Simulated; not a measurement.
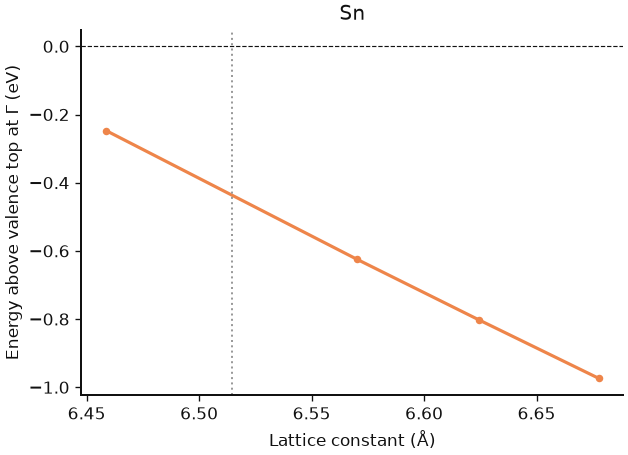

Lowest conduction level at Γ, counted from the valence-band top at Γ. A negative value at Γ means that the s-like level, then filled, lies under the p-like triplet: the bands are inverted and there is no gap. One run is left out (dotted line).

System: diamond-type Sn, space group Fd-3m (No. 227), 2 atoms in the primitive cell. The cell is scaled uniformly. Level of theory: r2SCAN, all-electron LAPW, no spin polarisation, no spin-orbit coupling, 9×9×9 k mesh, Fermi-Dirac smearing of 0.08 eV.

```
       cell  Γ (eV)  pressure (GPa)
a = 6.459 Å   −0.25             2.4
a = 6.570 Å   −0.62             0.0
a = 6.624 Å   −0.80            −1.0
a = 6.678 Å   −0.97            −1.9
```

**What does the missing run, at a = 6.515 Å, give?**

A fit through the other points against the logarithm of the volume gives −0.44 eV at Γ (a straight line). The run itself gives −0.44 eV, within 0.01 eV of the estimate.

**What is the deformation potential dE/d ln V?**

A straight line against ln V has a slope of −7.3 eV at Γ.

Spin-orbit coupling is left out, which matters for Sn. This isn't the form of Sn at room conditions, which is tetragonal (white tin). A mesh with an odd division misses points of the zone boundary, where a smaller gap can lie.

Timing: 5 timed runs behind this (inputs of 2 atoms) took 13 to 27 s of wall time each (median 15 s), on one thread of Arm Neoverse V1. Launch command: `dft run input.yaml --threads 1 --pin off --max-ram 2048MiB --backend cpu --events-out ev --progress --plain --runs-dir out`. The hosts were shared, so the times are rough. The program was a development build.
